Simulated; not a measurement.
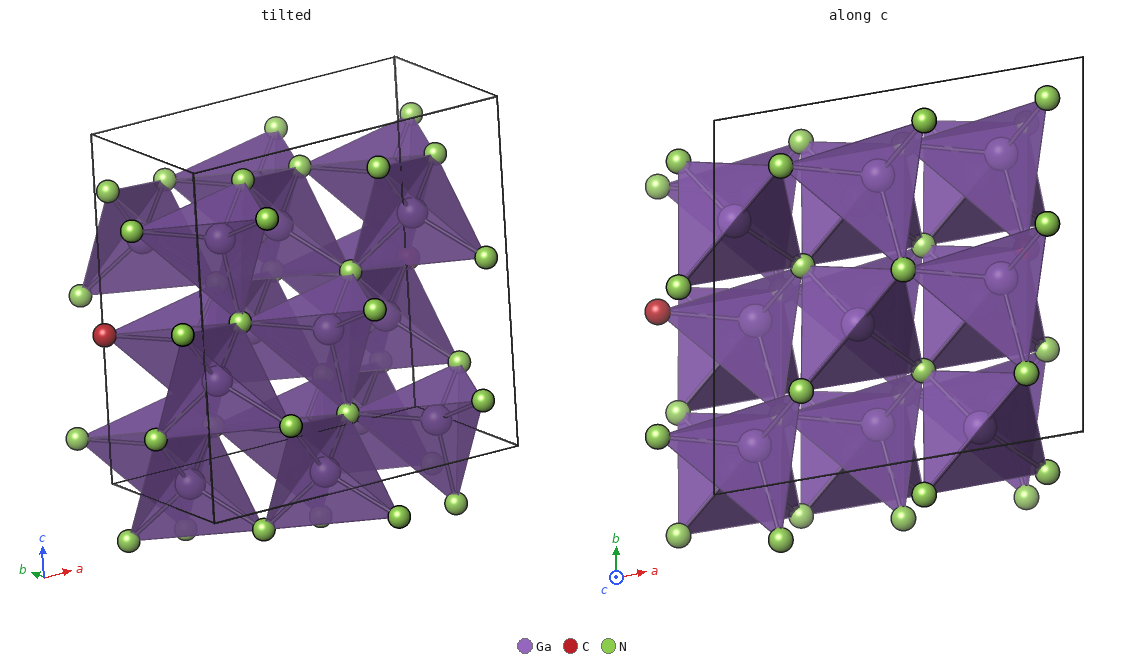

Structure drawing (polyhedral), viewed slightly off an axis and along the c axis. The parallelepiped is the simulation cell. Some atoms of the next cells are drawn as well.

Cell dimensions are a = 7.653 Å, b = 7.653 Å, c = 7.653 Å, α = 78.22°, β = 78.22°, γ = 78.22°.

The composition is Ga18CN17.

Q: State the lattice type.

A: Rhombohedral (trigonal R) lattice; the crystal system is trigonal.

Q: What are the neighbours of N?

A: Each N has four Ga in a tetrahedral arrangement at about 2.0 Å.

Q: Describe the connectivity.

A: The bonds build a three-dimensional framework.

Origin of the cell: a structure listed in the Materials Project, repeated into a supercell with a point defect put in. The atoms were relaxed in a fixed cell with DFT PBE, scalar-relativistic, plane waves, PAW.

Run time: the PBE relaxation behind this (36 atoms in its input) took 16 min on 4 threads of Arm Neoverse V1, with a peak memory of 3 GiB. The host was shared, and the program was a development build.
